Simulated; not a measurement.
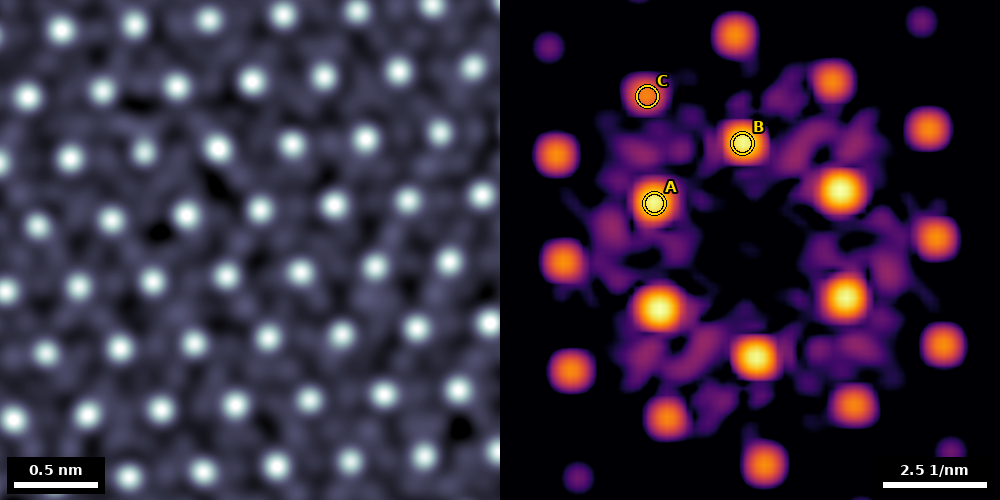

Dark-field STEM-like image of Cs2NaYCl6 (Fm-3m, No. 225) along [111]. Simulation: incoherent imaging, intensity Z^1.6 per atom, probe width 1.30 Å, thin sample. The probe carries 15 % of its weight in a tail 2.5 times as wide. The display is stretched by a gamma of 0.8; percentages refer to the linear signal. The speckle of an amorphous layer was added. Structure: the geometry relaxed with the program, DFT, PAW plane waves, pbe.

The right panel is the modulus of the image's Fourier transform on a logarithmic scale.

a = 10.908 Å, b = 10.908 Å, c = 10.908 Å, α = 90.00°, β = 90.00°, γ = 90.00°

Index the marked spots and give their plane spacings (the zone axis points at the viewer; indices equivalent by symmetry, or all signs reversed, are as good).

A: (0 2 -2), d = 3.86 Å; B: (2 0 -2), d = 3.86 Å; C: (2 2 -4), d = 2.23 Å. A and B enclose 60°, and every spot obeys the zone law hu + kv + lw = 0 for [111].

The run behind this (10 atoms in its input) took 53 s on 2 threads of Arm Neoverse V1, with a peak memory of 0.69 GiB. The command was `dft run input.yaml --threads 2 --pin off --max-ram 3584MiB --backend cpu --events-out ev --progress --plain --runs-dir out`. The host was shared, and the program was a development build.
